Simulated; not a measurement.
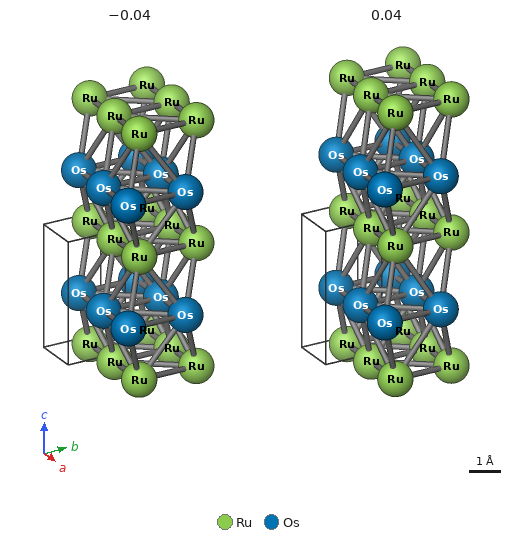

A crystal of OsRu (set up in P-6m2), under uniaxial strain along c (a, b relaxed, atoms fixed by symmetry), with energies (extrapolated to zero smearing) counted from the relaxed crystal, which is the row at zero. The picture shows the first and the last member. A ball-and-stick model of the cell of the calculation, repeated 3 × 2 × 2 with one cell outlined, seen slightly off an axis.

Computed with an electronic-structure code: DFT PBE, scalar-relativistic, plane waves, PAW. Set-up: plane-wave cutoff 420 eV; k-point mesh 18 × 18 × 10; occupations gaussian; smearing width 0.1 eV; no spin polarisation; force threshold 0.008 eV/Å.

| strain | energy (meV/atom) | a (Å) | c (Å) |
| --- | --- | --- | --- |
| −0.04 | 44.55 | 2.766 | 4.155 |
| −0.02 | ? | ? | ? |
| 0.0 | 0.00 | 2.735 | 4.328 |
| 0.02 | 9.97 | 2.723 | 4.415 |
| 0.04 | 39.52 | 2.714 | 4.501 |

Estimate the missing row from the others, and compare with the calculation.

Answer. A parabola through three neighbouring rows (−0.04, 0.0, 0.02) gives, with Lagrange weights, (0.3333)(44.55) + (1.0000)(0.00) + (−0.3333)(9.97) = 11.53 meV/atom. The calculation gives 10.95 meV/atom (a = 2.749 Å, c = 4.242 Å). The estimate is 0.58 meV/atom too high. From the first member to the last: Os–Ru 2.620 → 2.742 Å, Ru–Ru 2.766 → 2.714 Å, Os–Os 2.766 → 2.714 Å.

The whole series:

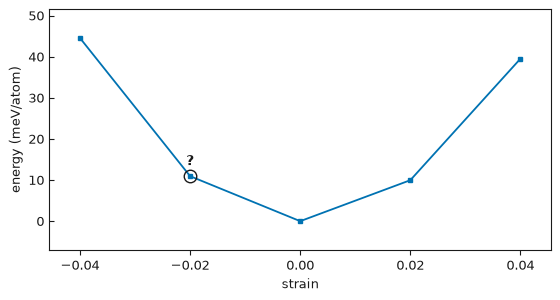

Wall times with 2 atoms in the input, where recorded: PBE single point, 7.4 s; PBE cell relaxation (4 runs), 3.5 to 3.7 min each. They ran on one thread (processor not recorded). The times give a sense of scale, and aren't a controlled comparison. The program was a development build.
